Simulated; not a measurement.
## Band-structure calculation, with input and output: LuBrO (part 2 of 2)

Continued. System: LuBrO (P4/nmm, 6 atoms in the cell). Method: DFT, HSE06, plane waves, PAW, no spin polarisation; cutoff 420 eV, 4×4×2 k-mesh, fixed occupations. The structure derives from an entry of the Crystallography Open Database. The geometry comes from this level: r2scan-rvv10 (a point of a series of strains). It belongs to a series of runs on one base structure; here: hydrostatic strain +5.8%.

Geometry of the input (Å; fractional positions):
```
3.9601  0.0000  0.0000
0.0000  3.9601  0.0000
0.0000  0.0000  8.7721
Lu 0.0000  0.5000  0.3848
Lu 0.5000  0.0000  0.6152
Br 0.5000  0.0000  0.1977
Br 0.0000  0.5000  0.8023
O  0.0000  0.0000  0.5000
O  0.5000  0.5000  0.5000
```

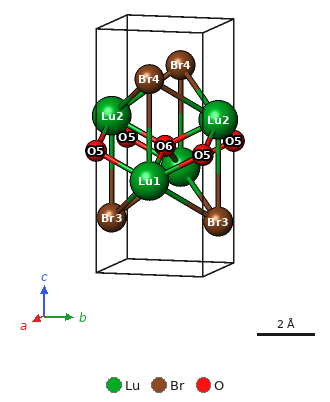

**Figure 1.** The input geometry (ball-and-stick view of the cell of the calculation, seen slightly off an axis; atoms are numbered from 1 in the order of the input). An atom can appear more than once, as a periodic image.

**Output, continued**
```
  k-point 1: bands = ["-51.4711", "-51.4430", "-21.2711", "-20.8984", "-20.8984", "-20.8746", "-20.6920", "-20.6920", "-13.1836", "-12.8313", "-8.8377", "-8.6934", "-0.0076", "-0.0076", "-0.0021", "0.0479", "0.0479", "0.0515", "0.0549", "0.0735", "0.0770", "0.0770", "0.1057", "0.1257", "0.1257", "0.1346", "0.9928", "1.5516", "1.5516", "2.2899", "3.7266", "3.7266", "4.2510", "4.6993", "4.7804", "4.7804", "4.9187", "4.9187", "10.5297", "10.9107", "11.6128", "12.6094", "13.4807"]
  k-point 2: bands = ["-51.4658", "-51.4459", "-21.2840", "-21.0854", "-20.8633", "-20.8255", "-20.7618", "-20.7172", "-12.9319", "-12.6804", "-8.7011", "-8.6735", "-0.0819", "-0.0457", "0.0004", "0.0222", "0.0396", "0.0523", "0.0607", "0.0693", "0.0728", "0.0855", "0.0867", "0.0881", "0.1133", "0.1297", "1.4832", "1.7274", "1.7499", "2.1590", "3.1886", "3.2716", "3.8603", "3.9578", "4.4294", "4.7670", "5.0419", "5.1342", "11.4518", "11.5066", "12.3254", "12.7535", "12.9360"]
  k-point 11: bands = ["-51.4522", "-51.4522", "-21.3342", "-21.3342", "-20.9844", "-20.9844", "-20.7390", "-20.7390", "-12.2229", "-12.2229", "-8.4687", "-8.4687", "-0.1833", "-0.1833", "-0.0428", "-0.0428", "-0.0383", "-0.0383", "0.0604", "0.0604", "0.0775", "0.0775", "0.1069", "0.1069", "0.1425", "0.1425", "0.9313", "0.9313", "2.6173", "2.6173", "3.3526", "3.3526", "3.5954", "3.5954", "4.1931", "4.1931", "4.6920", "4.6920", "11.2970", "11.2970", "12.5350", "12.5350", "13.0704"]
```

**File bands.tsv**
```
# k_distance	band_0	band_1	band_2	band_3	band_4	band_5	band_6	band_7	band_8	band_9	band_10	band_11	band_12	band_13	band_14	band_15	band_16	band_17	band_18	band_19	band_20	band_21	band_22	band_23	band_24	band_25	band_26	band_27	band_28	band_29	band_30	band_31	band_32	band_33	band_34	band_35	band_36	band_37	band_38	band_39	band_40	band_41	band_42
# fermi_ev = 5.330751
# lock_threshold_ev = 1e-6
# [0, 0, 0] at k_distance = 0.000000
# [0, 0.5, 0] at k_distance = 0.793302
# [0.5, 0.5, 0] at k_distance = 1.586604
# [0, 0, 0.5] at k_distance = 2.764278
# [0, 0.5, 0.5] at k_distance = 3.557580
# [0.5, 0.5, 0.5] at k_distance = 4.350882
# levels_relative_to = fermi_ev
# free_energy_ev = -36181.406982
# largest_residual_norms_ev = 2.259e-4 2.265e-4 5.835e-4 8.335e-4 9.342e-4 7.752e-4 7.111e-4 7.159e-4 9.533e-4 9.558e-4 3.578e-4 3.584e-4 4.835e-3 4.875e-3 2.907e-3 2.501e-3 2.848e-3 2.841e-3 4.102e-3 3.259e-3 2.316e-3 2.405e-3 3.268e-3 3.271e-3 2.840e-3 3.621e-3 3.201e-3 3.205e-3 3.378e-3 3.182e-3 1.877e-3 1.880e-3 1.354e-2 1.356e-2 2.457e-3 2.604e-3 3.080e-3 2.161e-3 2.030e-3 2.034e-3 2.642e-3 1.604e-3 2.889e-3
0.000000	-56.801881	-56.773752	-26.601833	-26.229134	-26.229134	-26.205280	-26.022754	-26.022754	-18.514670	-18.162082	-14.101958	-14.091908	-5.338313	-5.338313	-5.332449	-5.282922	-5.282922	-5.281570	-5.275792	-5.257191	-5.253686	-5.253686	-5.225032	-5.205017	-5.205017	-5.196118	-4.253360	-3.778998	-3.778998	-3.040735	-1.667530	-1.587653	-1.587653	-0.665202	-0.665202	-0.312328	-0.312328	0.000000	4.981868	5.176215	6.281170	7.190948	8.344229
0.793302	-56.785422	-56.785422	-26.598769	-26.598769	-26.145971	-26.145971	-26.116096	-26.116096	-17.943991	-17.943991	-13.931855	-13.931855	-5.427288	-5.427288	-5.341391	-5.341391	-5.314385	-5.314385	-5.267117	-5.267117	-5.258385	-5.258385	-5.231469	-5.231469	-5.216378	-5.216378	-3.383300	-3.383300	-3.066467	-3.066467	-3.044783	-3.044783	-1.501026	-1.501026	-0.770744	-0.770744	-0.351404	-0.351404	6.566678	6.566678	6.878204	6.878204	8.071343
1.586604	-56.782997	-56.782997	-26.664919	-26.664919	-26.315142	-26.315142	-26.069766	-26.069766	-17.553692	-17.553692	-13.799660	-13.799660	-5.513133	-5.513133	-5.373523	-5.373523	-5.369032	-5.369032	-5.270480	-5.270480	-5.253189	-5.253189	-5.223830	-5.223830	-5.188226	-5.188226	-4.393758	-4.393758	-2.620334	-2.620334	-2.168413	-2.168413	-1.735376	-1.735376	-1.028747	-1.028747	-0.653085	-0.653085	5.819245	5.819245	7.473857	7.473857	7.514515
2.764278	-56.801885	-56.773756	-26.601817	-26.229147	-26.229147	-26.205301	-26.022759	-26.022759	-18.514362	-18.162084	-14.168469	-14.024124	-5.338314	-5.338314	-5.332860	-5.282882	-5.282882	-5.279215	-5.275812	-5.257208	-5.253760	-5.253760	-5.225037	-5.205009	-5.205009	-5.196104	-4.337924	-3.779116	-3.779116	-3.040807	-1.604163	-1.604163	-1.079759	-0.631421	-0.550393	-0.550393	-0.412028	-0.412028	5.198959	5.579918	6.282039	7.278632	8.149921
3.557580	-56.785425	-56.785425	-26.598788	-26.598788	-26.145963	-26.145963	-26.116102	-26.116102	-17.943990	-17.943990	-13.931794	-13.931794	-5.428064	-5.428064	-5.341242	-5.341242	-5.314402	-5.314402	-5.267404	-5.267404	-5.258360	-5.258360	-5.231561	-5.231561	-5.216389	-5.216389	-3.316799	-3.316799	-3.118911	-3.118911	-3.045345	-3.045345	-1.668716	-1.668716	-0.585236	-0.585236	-0.349810	-0.349810	6.494969	6.494969	7.105292	7.105292	8.016816
4.350882	-56.782994	-56.782994	-26.664910	-26.664910	-26.315137	-26.315137	-26.069770	-26.069770	-17.553691	-17.553691	-13.799440	-13.799440	-5.514041	-5.514041	-5.373512	-5.373512	-5.369041	-5.369041	-5.270343	-5.270343	-5.253247	-5.253247	-5.223876	-5.223876	-5.188225	-5.188225	-4.399457	-4.399457	-2.713407	-2.713407	-1.978158	-1.978158	-1.735316	-1.735316	-1.137671	-1.137671	-0.638706	-0.638706	5.966283	5.966283	7.204261	7.204261	7.739667
```

**File v_z.tsv**
```
# z_ang	v_es[eV]	v_tot[eV]
# format = dft-planar-average/11
# xc	hse06
# density_cutoff_ev	1680
# datasets	Lu=:simpson_from_first_knot:soft:fock:shift=0	Br=:simpson_from_first_knot:soft:fock:shift=0	O=:simpson_from_first_knot:soft:fock:shift=0
# lattice	3.960146539	0.000000000	0.000000000
# lattice	0.000000000	3.960146539	0.000000000
# lattice	0.000000000	0.000000000	8.772141550
# sites	6
# site	71	0.000000000	1.980073269	3.375494705
# site	71	1.980073269	0.000000000	5.396646846
# site	35	1.980073269	0.000000000	1.734272304
# site	35	0.000000000	1.980073269	7.037869246
# site	8	0.000000000	0.000000000	4.386070775
# site	8	1.980073269	1.980073269	4.386070775
0.000000	1.307871e1	9.559852e0
0.146202	1.304535e1	9.472713e0
0.292405	1.293001e1	9.177970e0
0.438607	1.271623e1	8.653152e0
0.584809	1.235109e1	7.867833e0
0.731012	1.180836e1	6.809616e0
0.877214	1.085387e1	5.341241e0
1.023417	9.140780e0	3.121119e0
1.169619	6.841888e0	2.926395e-1
1.315821	4.526077e0	-2.603322e0
1.462024	2.639195e0	-5.066017e0
1.608226	1.362795e0	-6.787185e0
1.754428	7.313882e-1	-7.641373e0
1.900631	7.373447e-1	-7.610915e0
2.046833	1.336920e0	-6.795273e0
2.193035	2.426445e0	-5.434401e0
2.339238	3.689635e0	-3.999994e0
2.485440	4.443747e0	-3.249812e0
2.631642	4.058422e0	-3.748229e0
2.777845	2.705353e0	-5.258546e0
2.924047	1.039912e0	-7.104275e0
3.070250	-4.962126e-1	-8.858177e0
3.216452	-1.611219e0	-1.024358e1
3.362654	-2.052267e0	-1.097000e1
3.508857	-1.769316e0	-1.099160e1
3.655059	-9.397278e-1	-1.048752e1
3.801261	-6.610961e-1	-1.053185e1
3.947464	-9.067649e-1	-1.100317e1
4.093666	-1.084278e0	-1.136314e1
4.239868	-1.290060e0	-1.167042e1
4.386071	-1.357157e0	-1.174278e1
4.532273	-1.290060e0	-1.167042e1
4.678475	-1.084278e0	-1.136314e1
4.824678	-9.067649e-1	-1.100317e1
4.970880	-6.610961e-1	-1.053185e1
5.117083	-9.397278e-1	-1.048752e1
5.263285	-1.769316e0	-1.099160e1
5.409487	-2.052267e0	-1.097000e1
5.555690	-1.611219e0	-1.024358e1
5.701892	-4.962126e-1	-8.858177e0
5.848094	1.039912e0	-7.104275e0
5.994297	2.705353e0	-5.258546e0
6.140499	4.058422e0	-3.748229e0
6.286701	4.443747e0	-3.249812e0
6.432904	3.689635e0	-3.999994e0
6.579106	2.426445e0	-5.434401e0
6.725309	1.336920e0	-6.795273e0
6.871511	7.373447e-1	-7.610915e0
7.017713	7.313882e-1	-7.641373e0
7.163916	1.362795e0	-6.787185e0
7.310118	2.639195e0	-5.066017e0
7.456320	4.526077e0	-2.603322e0
7.602523	6.841888e0	2.926395e-1
7.748725	9.140780e0	3.121119e0
7.894927	1.085387e1	5.341241e0
8.041130	1.180836e1	6.809616e0
8.187332	1.235109e1	7.867833e0
8.333534	1.271623e1	8.653152e0
8.479737	1.293001e1	9.177970e0
8.625939	1.304535e1	9.472713e0
```

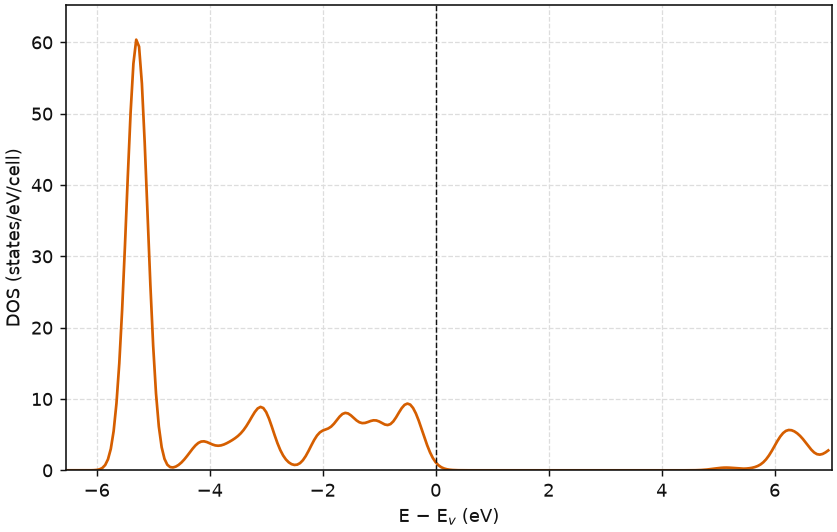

**Figure 2.** Density of states (the curve is built from the levels of the k mesh with Gaussians 0.4 eV wide, which also blur the band edges), with energies from the valence-band top. There is a gap of 4.98 eV on the k-point mesh. Small ripples come from the finite k-point mesh.

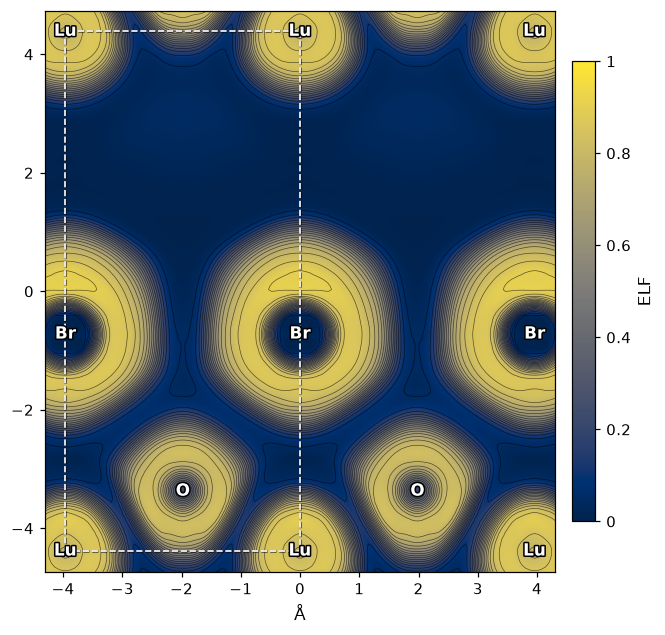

**Figure 3.** Electron localisation function on the (010) plane of the conventional cell. Atoms in the plane: Lu, Br and O. Lu–O (2.22 Å): the ELF peaks at about 0.85 in the valence shell of O, 0.6 Å from its nucleus, and drops to about 0.15 between the two atoms. The strong features right at Lu lie inside the PAW spheres (semicore, d or f shells) and say nothing about bonding. The plotted fields are those of the smooth pseudo-waves, so they aren't physical inside the PAW spheres.

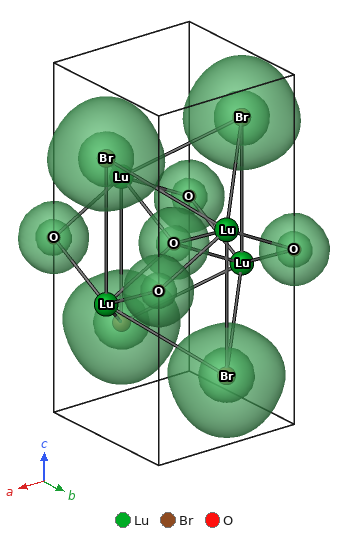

**Figure 4.** Isosurface of the electron localisation function at 0.75 (green), seen at an oblique angle. Core shells and regions of very low density are left out. Sticks mark near contacts. The outline is the cell set on symmetry axes. Along the contacts the grid gives the following. Lu–O (2.22 Å): the ELF peaks at about 0.85 in the valence shell of O, 0.6 Å from its nucleus, and drops to about 0.15 between the two atoms. Lu–Br (3.25 Å): the ELF peaks at about 0.90 in the valence shell of Br, 0.9 Å from its nucleus, and drops to about 0.05 between the two atoms, as expected for ionic bonding with no shared pair.

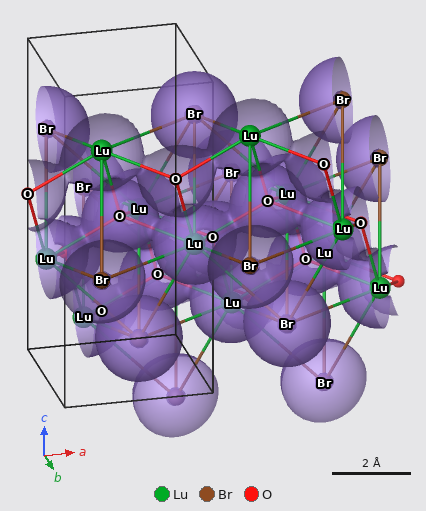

**Figure 5.** Isosurface of the valence pseudo-density at 0.4 e/Å³ (purple), seen at an oblique angle. Sticks mark near contacts. The outline is the cell set on symmetry axes. At this value the density is joined into sheets; it holds about 85 % of the electrons treated as valence. It is pinched off along the Lu–Br (3.25 Å) and Lu–Br (3.66 Å) contacts. On the grid the lowest density along these lines, outside the cores, is 0.49 e/Å³ (Lu–O, 2.22 Å), 0.1 e/Å³ (Lu–Br, 3.25 Å) and 0.05 e/Å³ (Lu–Br, 3.66 Å).

Time and hardware: the HSE06 single point behind this (6 atoms in its input) took 63 s of wall time on 4 threads of Arm Neoverse V2, with a peak memory of 1.9 GiB. Launch command: `dft run input.yaml --threads 4 --pin off --max-ram 4608MiB --backend cpu --events-out ev --progress --plain --runs-dir out`. The host was shared with other jobs. The program was a development build.
